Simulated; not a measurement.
Consider Cr.

Input

```
crystal:
  lattice:
    - [-1.49433666, 1.54520073, 1.39321534]
    - [1.56967216, -1.45095608, 1.37430619]
    - [1.40634308, 1.3629625, -1.29897069]
  atoms:
    - { symbol: Cr, position: [0.0, 0.0, 0.0], spin: 1.5 }
hamiltonian:
  xc: pbe
  pseudopotentials: { kind: paw }
magnetization:
  spin_polarized: true
  initial_magnetization: 1.5
  spin_locking: { lock_magnetization: hard }
kpoints:
  mp_grid: { grid: [11, 11, 11] }
scf:
  occupations: { method: fermi_dirac, width: 0.05 }
  lower_state_search: "off"
output:
  forces: true
  stress: true
  eigenvalues: true
  write_density: true
  write_potential: true
  elf: true
  volumetric_format: npy
```

Launched as:

```sh
dft run input.yaml --threads 2 --pin off --max-ram 5632MiB --backend cpu --events-out ev --progress --plain --runs-dir out
```

Below, planes, directions and counts refer to the conventional cell (a = 2.35 Å, b = 2.54 Å, c = 2.54 Å, α = 110.17°, β = 111.20°, γ = 105.10°).

Space group P-1; computed pressure about 11 GPa in this cell; spin-polarised.

Theory: Kohn-Sham DFT of a periodic cell, PBE, built-in PAW.

### Predict the valence pseudo-density, electron localisation function and spin density between the atoms.

Cr–Cr (2.54 Å): ρ is about 0.32 e/Å³ halfway; the ELF is about 0.25 at the midpoint (no localised pair shows between them).
The largest spin moments sit on Cr: +1.3 μB in one cell of 1 atoms: parallel main moments, as they must be, since the calculation's own cell holds one magnetic site. The cell of the calculation (1 atoms) carries 1.5 μB of net spin moment.

### Does the calculation make it a metal, or give it a gap?

It is gapless in this calculation (a metal or semimetal).

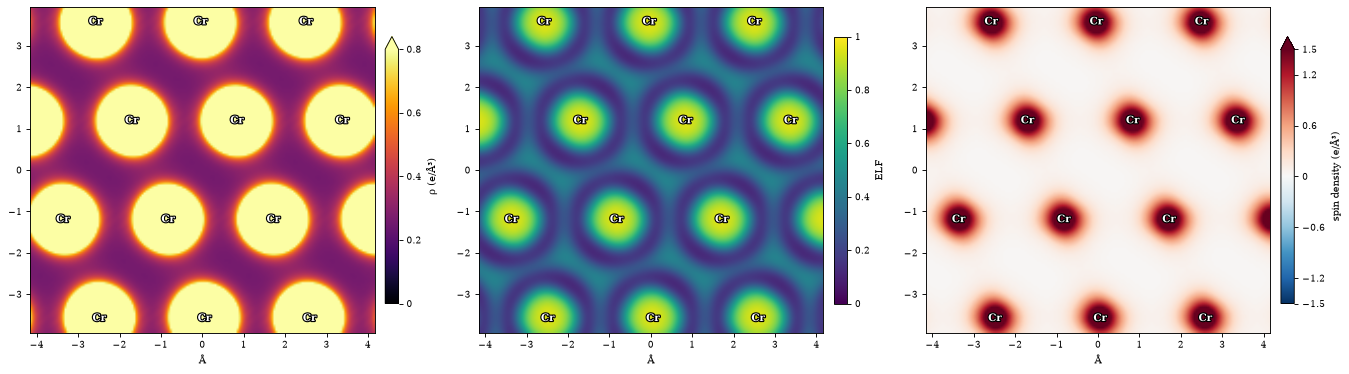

Computed valence pseudo-density, electron localisation function and spin density on the (100) plane of the conventional cell, in this order. 

The density is the valence pseudo-density of a PAW calculation; it isn't the true density close to the nuclei.

The PBE single point behind this took 8.1 s of wall time on 2 threads of Arm Neoverse V2, with a peak memory of 0.45 GiB. The host was shared, and the program was a development build.
